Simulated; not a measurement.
# In₁₆SiSe₁₆: single-point calculation (part 1 of 2)

- system: In₁₆SiSe₁₆ (defect cell, 33 atoms in the cell)
- method: DFT PBE, scalar-relativistic, plane waves, PAW, spin-polarised

The structure derives from an entry of the Crystallography Open Database. Figures and captions count atoms from 1; the log counts them from 0 in places.

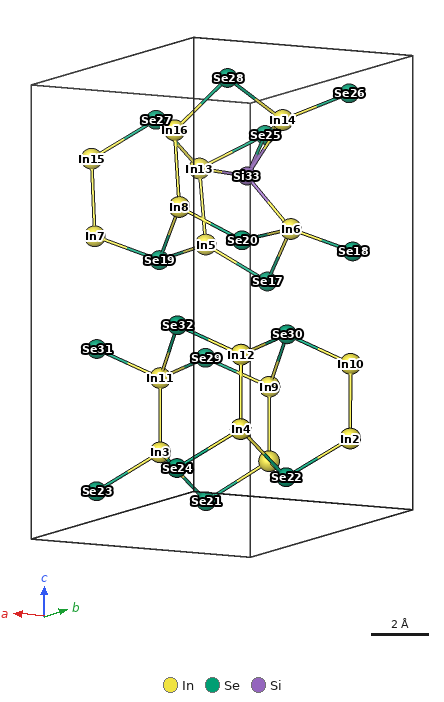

**Figure 1.** The structure (ball-and-stick view of the cell of the calculation, seen at an oblique angle; atoms are numbered from 1 in the order of the input). An atom can appear more than once, as a periodic image.

**Input**
```yaml
crystal:
  lattice:
    - [8.1, 0.0, 0.0]
    - [-4.05, 7.014806, 0.0]
    - [0.0, 0.0, 16.93]
  atoms:
    - { symbol: In, position: [0.1649597201, 0.3377979564, 0.1696732159] }
    - { symbol: In, position: [0.1672249166, 0.8398279232, 0.1668575918] }
    - { symbol: In, position: [0.6628672733, 0.3390442281, 0.168964471] }
    - { symbol: In, position: [0.6679207631, 0.8411370331, 0.1673515009] }
    - { symbol: In, position: [0.3102586165, 0.1438711752, 0.6612323343] }
    - { symbol: In, position: [0.2683391952, 0.6106846088, 0.6481831017], spin: 0.2 }
    - { symbol: In, position: [0.8080067094, 0.1331745327, 0.6606597177] }
    - { symbol: In, position: [0.8100071265, 0.6555253445, 0.6701895848] }
    - { symbol: In, position: [0.1605590278, 0.3339891244, 0.334349253] }
    - { symbol: In, position: [0.1621922075, 0.8355897476, 0.3319743845] }
    - { symbol: In, position: [0.6599995711, 0.3360379208, 0.3329172705] }
    - { symbol: In, position: [0.6623747546, 0.8361765315, 0.332149649] }
    - { symbol: In, position: [0.3414495792, 0.1471894504, 0.8270376311] }
    - { symbol: In, position: [0.4329068838, 0.7829504282, 0.8636155114], spin: 0.2 }
    - { symbol: In, position: [0.8555723925, 0.1774355741, 0.8247924097] }
    - { symbol: In, position: [0.8510212849, 0.6821090686, 0.8347937434] }
    - { symbol: Se, position: [0.1236490882, 0.2714178341, 0.5740029414], spin: 0.2 }
    - { symbol: Se, position: [0.1341219577, 0.810585033, 0.5832355308] }
    - { symbol: Se, position: [0.6529493943, 0.3213838775, 0.5946063384] }
    - { symbol: Se, position: [0.6310955418, 0.8002768055, 0.5888866391], spin: 0.2 }
    - { symbol: Se, position: [0.3313563786, 0.1743122, 0.09210466] }
    - { symbol: Se, position: [0.3333466901, 0.6697763843, 0.0928554032] }
    - { symbol: Se, position: [0.8327137659, 0.1768261113, 0.0935291684] }
    - { symbol: Se, position: [0.8319050333, 0.6703862641, 0.092957576] }
    - { symbol: Se, position: [0.2052804238, 0.3671213067, 0.8834725982], spin: 0.2 }
    - { symbol: Se, position: [0.178730662, 0.8492755208, 0.925625892] }
    - { symbol: Se, position: [0.6783626152, 0.3344910135, 0.9011238507] }
    - { symbol: Se, position: [0.7688512314, 0.8972555408, 0.930712869], spin: 0.2 }
    - { symbol: Se, position: [0.3282805703, 0.1672764409, 0.4085390116] }
    - { symbol: Se, position: [0.3290819874, 0.669445647, 0.407580672] }
    - { symbol: Se, position: [0.8253151192, 0.1687148456, 0.4078937901] }
    - { symbol: Se, position: [0.8290945727, 0.6700274478, 0.4074257632] }
    - { symbol: Si, position: [0.4115584787, 0.5343304592, 0.767185512], spin: 0.2 }
magnetization:
  spin_polarized: true
basis:
  ecutwfc: 420
  fft_grid_basis: typed
kpoints:
  mp_grid: { grid: [3, 3, 1] }
hamiltonian:
  xc: pbe
  pseudopotentials: { kind: paw }
scf:
  occupations: { method: gaussian, width: 0.05 }
output:
  forces: true
  stress: false
  eigenvalues: true
  bader: true
  write_density: true
  volumetric_format: npy
  populations: true
```

Launch command:
```bash
dft run input.yaml --threads 4 --pin off --max-ram 10240MiB --backend cpu --events-out ev --progress --plain --runs-dir out
```

**Output**
```
Engine: dft, aarch64-unknown-linux-gnu
Pseudopotentials: kind: paw
Pseudopotential: In, paw, valence charge 13, recommended cutoff 420 eV (normal), In.paw
Pseudopotential: Se, paw, valence charge 16, recommended cutoff 420 eV (normal), Se.paw
Pseudopotential: Si, paw, valence charge 4, recommended cutoff 420 eV (normal), Si.paw
Functional definition: PBE
  parameter kappa = 0.804
  parameter beta = 0.06672455060314922
  exchange = pbe_x(kappa = kappa, mu = beta*pi^2/3)
  correlation = pbe_c(beta = beta)
Crystal: 33 atoms, lattice volume = 961.961 Å³
Basis set: ecut = 420 eV, 18855 PW (Γ), exchange–correlation on 120×120×240 points (8 copies of the dense FFT grid, shifted against one another)
Bands: 282, of which v1, the nominal top of the filled ones, is band 234 counted from 1 (233 counted from 0)
Symmetry: 1 space group operations
Space group: P1 (ITA 1), of the structure as read, at distance tolerance 9.9e-5 Å
Magnetic group: BNS 1.1 (UNI 1), of the structure as read, at distance tolerance 9.9e-5 Å
k-points: 5 of 9 (time reversal used)
Non-local potential: In, projectors of the file, l = 0: 2, l = 1: 2, l = 2: 2, l = 3: 2
Non-local potential: Se, projectors of the file, l = 0: 2, l = 1: 2, l = 2: 3, l = 3: 1
Non-local potential: Si, projectors of the file, l = 0: 2, l = 1: 2, l = 2: 2
PAW form: soft (Blöchl's): semilocal exchange-correlation on the pseudo side does not see the compensation charge
PAW one-centre angular grid: In, 590 points (default); XC on 64 Gauss nodes
PAW one-centre angular grid: Se, 590 points (default); XC on 64 Gauss nodes
PAW one-centre angular grid: Si, 110 points (default); XC on 64 Gauss nodes
Initial density: superposition of atomic densities (chi_scale 0.1, normalization cell, long waves kept (reshape's long-wave potential 0.69 eV rms))
Starting moments: Σ|m| = 1.4 μB on 7 of 33 sites
Initial wavefunctions: pseudopotential atomic-orbital guess
Functional: x = pbe(κ = 0.804, μ = 0.2195149727645171), c = pbe(β = 0.06672455060314922)
SCF iter   1: F=—  HF=-177742.648786 eV  |F-HF|=—  |Δ(HF+E_count)|=         —  Δρ=2.65e-2 (↑2.65e-2 ↓2.58e-2)  dr2=1.33e2  dr2_m=2.77e-1  M=0.003 μB ∫|m|=0.152 μB  β_m=0.30  ethr=3.10e-3  ⟨swp⟩=6.0  Hψ=11218  notcnv=0  defer=12
preconditioner: auto → Resta (q_TF=auto, 2.420 Å⁻¹)  ε∞=3.2  [insulator: Δε(μ)=0.153 eV  Ē_g=14.322 eV  σ=0.050 eV  W_gap=0.97  n_scr=246 (ndim 8)  ℏωp=21.0 eV  f_vac=0.040  D(μ)=0.27/eV (n_scr^D=0)  ε∞_Penn≈3.2]
spin=Collinear: Resta preconditioning applied to the charge; magnetization (m = ρ↑ − ρ↓) channel mixes plain (no charge-response kernel on spin).
SCF iter   2: F=—  HF=-177723.302448 eV  |F-HF|=—  |Δ(HF+E_count)|=    1.93e1  Δρ=1.33e-2 (↑1.33e-2 ↓1.24e-2)  dr2=1.32e1  dr2_m=1.36e-1  M=0.000 μB ∫|m|=0.105 μB  β_m=0.30  ethr=3.10e-3  ⟨swp⟩=3.0  Hψ=4916  notcnv=0  defer=416
SCF iter   3: F=—  HF=-177720.778638 eV  |F-HF|=—  |Δ(HF+E_count)|=    2.52e0  Δρ=8.26e-3 (↑8.26e-3 ↓7.40e-3)  dr2=1.86e0  dr2_m=6.74e-2  M=0.000 μB ∫|m|=0.079 μB  β_m=0.30  ethr=2.82e-3  ⟨swp⟩=2.2  Hψ=3310  notcnv=0  defer=430
SCF iter   4: F=—  HF=-177720.247260 eV  |F-HF|=—  |Δ(HF+E_count)|=   5.31e-1  Δρ=3.34e-3 (↑3.34e-3 ↓2.83e-3)  dr2=4.26e-1  dr2_m=3.32e-2  M=0.000 μB ∫|m|=0.060 μB  β_m=0.30  ethr=3.97e-4  ⟨swp⟩=3.6  Hψ=4022  notcnv=0  defer=430
SCF iter   5: F=—  HF=-177720.193644 eV  |F-HF|=—  |Δ(HF+E_count)|=   5.36e-2  Δρ=1.60e-3 (↑1.60e-3 ↓1.56e-3)  dr2=3.29e-2  dr2_m=1.64e-2  M=0.000 μB ∫|m|=0.047 μB  β_m=0.30  ethr=9.10e-5  ⟨swp⟩=2.0  Hψ=3022  notcnv=0  defer=430
SCF iter   6: F=—  HF=-177720.203012 eV  |F-HF|=—  |Δ(HF+E_count)|=   9.37e-3  Δρ=1.18e-3 (↑1.06e-3 ↓1.18e-3)  dr2=1.12e-2  dr2_m=8.09e-3  M=0.000 μB ∫|m|=0.037 μB  β_m=0.30  ethr=7.02e-6  ⟨swp⟩=3.0  Hψ=5483  notcnv=0  defer=430
Mixer restart at iter 6: flushing history
spin-set hold released at iteration 6 (site moments contracting): the magnetisation degrees of freedom join the quasi-Newton model from the next iteration; the mixer history was flushed
SCF iter   7: F=—  HF=-177720.205566 eV  |F-HF|=—  |Δ(HF+E_count)|=   2.55e-3  Δρ=8.39e-4 (↑7.48e-4 ↓8.39e-4)  dr2=5.70e-3  dr2_m=4.01e-3  M=0.000 μB ∫|m|=0.029 μB  β_m=0.64  ethr=2.40e-6  ⟨swp⟩=2.0  Hψ=2811  notcnv=0  defer=430
SCF iter   8: F=—  HF=-177720.211825 eV  |F-HF|=—  |Δ(HF+E_count)|=   6.26e-3  Δρ=1.32e-4 (↑1.27e-4 ↓1.32e-4)  dr2=1.49e-3  dr2_m=2.07e-5  M=0.000 μB ∫|m|=0.008 μB  β_m=0.61  ethr=1.22e-6  ⟨swp⟩=2.0  Hψ=3129  notcnv=0  defer=430
SCF iter   9: F=—  HF=-177720.212365 eV  |F-HF|=—  |Δ(HF+E_count)|=   5.40e-4  Δρ=5.85e-5 (↑5.85e-5 ↓5.68e-5)  dr2=2.96e-4  dr2_m=4.67e-6  M=-0.000 μB ∫|m|=0.004 μB  β_m=0.80  ethr=3.18e-7  ⟨swp⟩=2.0  Hψ=4620  notcnv=0  defer=430
SCF iter  10: F=—  HF=-177720.212767 eV  |F-HF|=—  |Δ(HF+E_count)|=   4.02e-4  Δρ=4.04e-5 (↑4.04e-5 ↓3.98e-5)  dr2=6.16e-4  dr2_m=3.24e-7  M=-0.000 μB ∫|m|=0.001 μB  β_m=0.67  ethr=6.32e-8  ⟨swp⟩=2.8  Hψ=3136  notcnv=0  defer=430
SCF iter  11: F=—  HF=-177720.212797 eV  |F-HF|=—  |Δ(HF+E_count)|=   2.92e-5  Δρ=7.50e-6 (↑7.50e-6 ↓7.34e-6)  dr2=7.84e-6  dr2_m=3.28e-8  M=0.000 μB ∫|m|=0.000 μB  β_m=0.63  ethr=6.32e-8  ⟨swp⟩=2.1  Hψ=2951  notcnv=0  defer=430
SCF iter  12: F=—  HF=-177720.212996 eV  |F-HF|=—  |Δ(HF+E_count)|=   1.99e-4  Δρ=3.82e-6 (↑3.82e-6 ↓3.75e-6)  dr2=9.48e-7  dr2_m=2.19e-8  M=0.000 μB ∫|m|=0.000 μB  β_m=0.67  ethr=1.67e-9  ⟨swp⟩=2.0  Hψ=4768  notcnv=0  defer=430
SCF iter  13: F=—  HF=-177720.212997 eV  |F-HF|=—  |Δ(HF+E_count)|=   1.29e-6  Δρ=1.94e-6 (↑1.94e-6 ↓1.88e-6)  dr2=1.64e-7  dr2_m=5.37e-9  M=0.000 μB ∫|m|=0.000 μB  β_m=0.84  ethr=2.03e-10  ⟨swp⟩=2.0  Hψ=3128  notcnv=0  defer=430
SCF iter  14: F=-177720.212998 eV  HF=-177720.212998 eV  |F-HF|=2.75e-8  |Δ(HF+E_count)|=   5.78e-7  Δρ=6.46e-7 (↑6.46e-7 ↓6.37e-7)  dr2=2.55e-8  dr2_m=2.80e-10  M=0.000 μB ∫|m|=0.000 μB  ethr=2.14e-11  ⟨swp⟩=11.7  Hψ=14381  notcnv=0
SCF 1 converged in 14 iterations: F = -177720.212998 eV  dr2 = 2.55e-8
  greatest PAW one-centre occupation: 1.000 electrons in one spin orbital (limit 2), on the Se atom at site 27 (counted from 0), in its partial waves of l = 2
```

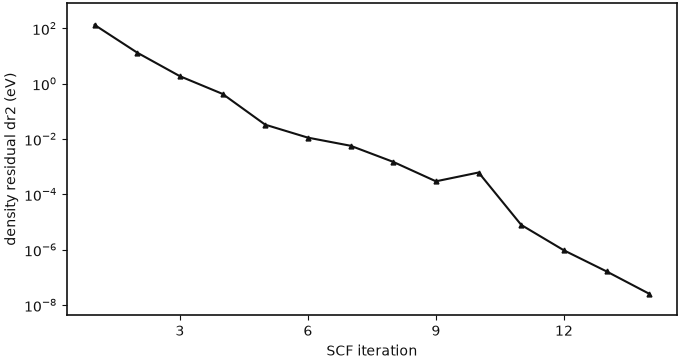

**Figure 2.** Convergence of the self-consistent field: density residual dr2 against the SCF iteration. The residual comes down, with one marked jump up, by a factor of about 2, at step 10.

```
WARN: the starting moments were not kept: the SCF closed with an absolute magnetisation of 5.9e-5 μB, where they sum to 1.4 μB in size (7 sites). That is at most 0.1 of that sum. Measured as dr2_m measures the in/out step, that magnetisation stands 5.6e-11 eV from none, at or under the dr2_threshold of 1.0e-7 eV: it is no larger than a step whose dr2_m would equal this threshold. The system may hold no moment; this SCF shows only that its start led to no more than that. To try another start: raise the starting moments (crystal.atoms[].spin, magnetization.per_species, magnetization.initial_magnetization, or on a non-collinear deck that types none of these the spinor_matrix: blocks that start its atoms; where the total moment is fixed, keep their sum and leave initial_magnetization as it is; typed ones take the place of any that the run laid by itself, positive ones on a crystal's lanthanoids without a Hubbard term where scf.initial_density.shell_occupations: [] is typed) or, if the notice of its spin-set hold's release reads "site moments contracting" or "site moments show no strong build", lengthen the hold (scf.mixing.spin_hold: { on: { confirm: 4 } }). Each may lead to a state that holds a moment. A second SCF, from the converged charge density, with the starting moments and any scf.initial_density.shell_occupations laid on it anew, would have followed, and was not run: the deck does not ask for one (magnetization.retry_lost_moments is false, the default). To let it run, set magnetization.retry_lost_moments: true and run the deck again, where that key's refused combinations let it; where memory then withholds it, that run's warning says so.
SCF converged after 14 iterations
Magnetization: 0.0000 μB (234.0000 up, 234.0000 down)
Absolute magnetization: 0.0001 μB (∫|ρ↑−ρ↓|, with the PAW one-centre terms)
Spin contamination: 0.0000 ħ² per cell (⟨S²⟩ above its minimum at these occupations)
Per-site moments (μB) at R_I (Å): [(-1.8847995060143076e-9, 1.0975605384064224), (-5.527610300801749e-9, 1.0990157211458074), (3.634817548632007e-8, 1.0958804484831188), (-4.0269504156380846e-9, 1.0991434056269598), (1.7101394105254013e-7, 1.0955436142243389), (7.049196862083758e-7, 1.0520618678900633), (6.103819025187334e-7, 1.086443372573174), (2.3710718635887544e-7, 1.0967107660538813), (-1.063828319812746e-9, 1.0971676933437595), (3.5029376593982764e-9, 1.098487151527581), (3.9731536474036535e-8, 1.0955994966106763), (2.7435114539359258e-9, 1.0973150105890321), (1.2396516145584368e-7, 1.1042076833740437), (5.637099807731447e-7, 1.0437470983317056), (5.12729160893506e-7, 1.092872257250642), (2.7662325979141074e-7, 1.107414404873964), (-2.918008069226754e-6, 1.097597064791382), (1.9244395992734437e-6, 1.0735357239536734), (3.0343370636197467e-7, 1.0955436142243389), (-2.837741320047455e-6, 1.086443372573174), (2.1989301927524277e-8, 1.0975605384064224), (-2.8154307040320228e-8, 1.0991434056269598), (-5.42996848323793e-8, 1.0958804484831188), (1.064391347760812e-8, 1.0959590523576275), (-9.561967276636396e-8, 1.03034845413581), (2.307534805309932e-6, 1.0705639011402466), (3.483794621784858e-7, 1.1049143943583135), (-2.6358786720636848e-6, 1.0939308585841787), (-3.350328551408316e-8, 1.0955994966106763), (-6.132657351181442e-8, 1.0971676933437595), (-7.49543136643736e-8, 1.0957335334006528), (-2.8915047586041003e-8, 1.0973150105890321), (-6.3067519769023414e-6, 1.03034845413581)]
Free energy (F): -177720.212998 eV
Harris-Foulkes:  -177720.212998 eV  (|F-HF|=2.75e-8)
Internal energy: -177720.212998 eV  (E = F + TS)
E sigma→0 (E₀):  -177720.212998 eV
Fermi energy:    7.330261 eV
--- Per-component energies (eV) ---
  E_band       = -7334.164446
  E_kinetic    = 5818.030943
  E_local      = -63742.128267  (includes V_loc(G=0)·N_el)
  E_nonlocal   = -3629.387664
  E_hartree    = 29387.378459
  E_xc         = -5164.417316
  E_vxc        = -3201.727908  (∫ρ·V_xc dr)
  E_paw        = -97572.615542  (= ΣΔE_a)
  E_vpaw       = -1353.707757  (= ΣTr[D̂ρ^β])
  E_aug_tail   = -0.009171  (compensation charges beyond the density's cutoff)
  E_ewald      = -42817.064441
  E_smearing   = -0.000000  (= −TS)
  E_closure    = 0.000000  (closes the sum)
  Σ components = -177720.212998   (vs F -177720.212998, Δ=0.00e0)
--- Forces (eV/Å), atoms counted from 1 ---
  atom   1  In     0.00107197     0.00417777    -0.00213717
  atom   2  In     0.00327696    -0.00165794    -0.00515025
  atom   3  In    -0.00131621    -0.00041143     0.00105157
  atom   4  In    -0.00262761    -0.00351256     0.00221072
  atom   5  In     0.00416773     0.00309722     0.00862149
  atom   6  In     0.01263652    -0.00383123     0.02069561
  atom   7  In    -0.00306970    -0.00238852    -0.00567764
  atom   8  In     0.01475601     0.00730211    -0.00775680
  atom   9  In    -0.00136471    -0.00365140    -0.00235898
  atom  10  In    -0.00215149     0.00088352    -0.00102552
  atom  11  In     0.00232458    -0.00173219     0.00011154
  atom  12  In     0.00307686     0.00303277     0.00588527
  atom  13  In     0.00170173    -0.00320626     0.00519875
  atom  14  In    -0.01189917    -0.02263027    -0.00468823
  atom  15  In    -0.00664669     0.00634198     0.00268940
  atom  16  In    -0.01060121    -0.01189582    -0.00835512
  atom  17  Se    -0.00630275    -0.00123576     0.00878407
  atom  18  Se    -0.00483547    -0.00767284    -0.00538768
  atom  19  Se     0.00567941     0.00522069     0.00370694
  atom  20  Se     0.00577964     0.00545695    -0.00062779
  atom  21  Se     0.00037141    -0.00625705    -0.00502739
  atom  22  Se    -0.00814024     0.00254051    -0.00875217
  atom  23  Se     0.00009939     0.00200374     0.00002772
  atom  24  Se     0.00290224     0.00464052    -0.00897318
  atom  25  Se    -0.00417833     0.00050468    -0.00526785
  atom  26  Se     0.00888645     0.00637095     0.00854864
  atom  27  Se     0.00892111    -0.00309837     0.00194732
  atom  28  Se     0.00981676     0.00036754     0.01172874
  atom  29  Se     0.00437327     0.00002856    -0.00487619
  atom  30  Se     0.00205730     0.00023843    -0.00562533
  atom  31  Se    -0.00306598    -0.00305858    -0.00273572
  atom  32  Se    -0.00236465    -0.00001567    -0.00067393
  atom  33  Si    -0.02333612     0.02404435     0.00388825
  max |Σ_I F_I| component: 3.59e-6 eV/Å
--- Band table (eV; the first three rows and the last of 10) ---
```

Run time: the run behind this (33 atoms in its input) took 5.1 min (wall time) on 4 threads of Arm Neoverse V1, with a peak memory of 5.7 GiB. The host was shared, so the time is rough. The program was a development build.
